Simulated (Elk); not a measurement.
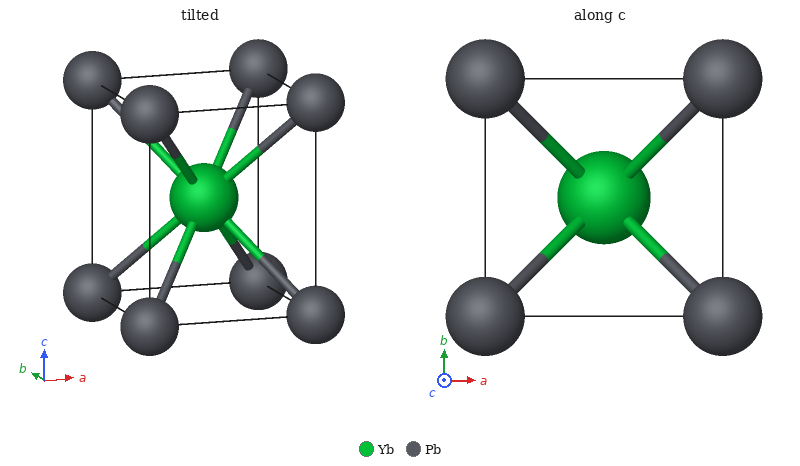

A ball-and-stick picture of a crystal structure, seen slightly off an axis and along the c axis. Atoms at the boundary of the conventional unit cell (the box) are drawn once for each face, edge or corner they touch.

The bonds drawn are Pb–Yb up to 3.78 Å, Yb–Yb up to 3.87 Å (cut-off distances).

The composition is YbPb.

Which textbook structure type do you recognise?

Answer. CuAu (L1₀) type.

In how many dimensions do the bonds extend?

Answer. The bonds build a three-dimensional framework.

The cell started as a structure as deposited in the Crystallography Open Database. Earlier steps of the study may have refined or changed the cell and positions. A calculation with Elk used it as input.

Cost: the Elk run behind this (2 atoms in its input) took 2.5 min (wall time) on one thread (processor not recorded).
